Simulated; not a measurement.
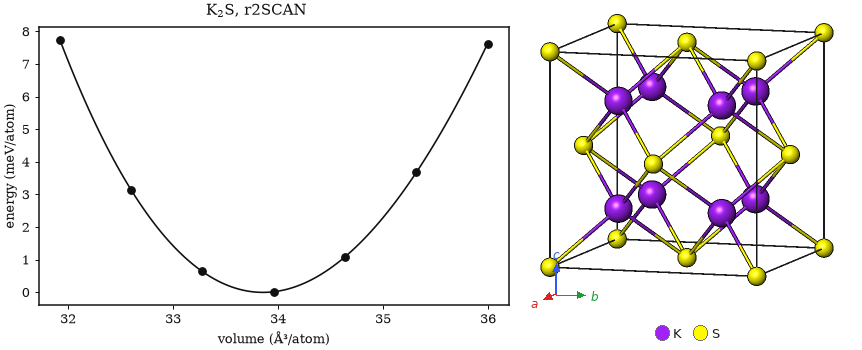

The figure shows the energy against volume for K₂S, space group Fm-3m (No. 225). The conventional cell is drawn beside the plot.

Structure:
```cif
data_structure
_symmetry_space_group_name_H-M 'P 1'
_symmetry_Int_Tables_number 1
_cell_length_a 5.2424
_cell_length_b 5.2424
_cell_length_c 5.2424
_cell_angle_alpha 60.000
_cell_angle_beta 60.000
_cell_angle_gamma 60.000
_cell_volume 101.88
loop_
_atom_site_label
_atom_site_type_symbol
_atom_site_fract_x
_atom_site_fract_y
_atom_site_fract_z
_atom_site_occupancy
K1 K 0.25000 0.25000 0.25000 1
K2 K 0.75000 0.75000 0.75000 1
S1 S 0.00000 0.00000 0.00000 1
```

Method: plane-wave DFT, no spin polarisation; energies at scaled volumes of the given cell, shape and fractions fixed, counted from the fit's minimum, third-order Birch-Murnaghan fit. Level: r2SCAN.

- k mesh: 6×6×6
- occupations: Fermi–Dirac
- smearing width: 0.05 eV
- potentials: built-in PAW
- wave cutoff: 500 eV
- density cutoff: 2000 eV

This calculation gives: equilibrium volume 33.86 Å³/atom and bulk modulus 20.2 GPa.

Now K is replaced by Li on all its sites, which gives Li₂S in the same structure. How do these quantities change?

The equilibrium volume falls from 33.86 to 15.36 Å³/atom (−55 %) and the bulk modulus rises from 20.2 to 42.3 GPa (+109 %).

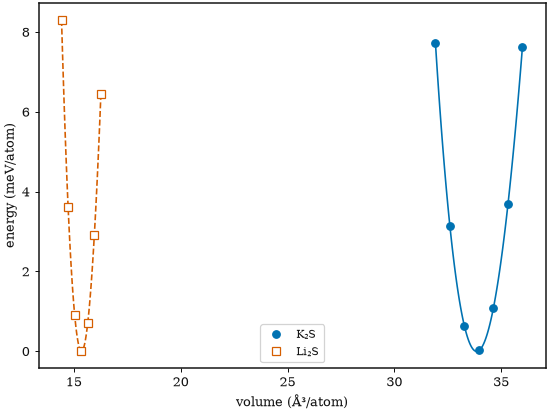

The two results together.

V0 and the bulk modulus come from third-order Birch–Murnaghan fits.

Timing: of two timed runs behind this (r2SCAN equation of state; inputs of 3 atoms), the shorter took 10 s of wall time and the longer 15 s, on 2 threads of Arm Neoverse V1 or Arm Neoverse V2. The hosts were shared, and the program was a development build.
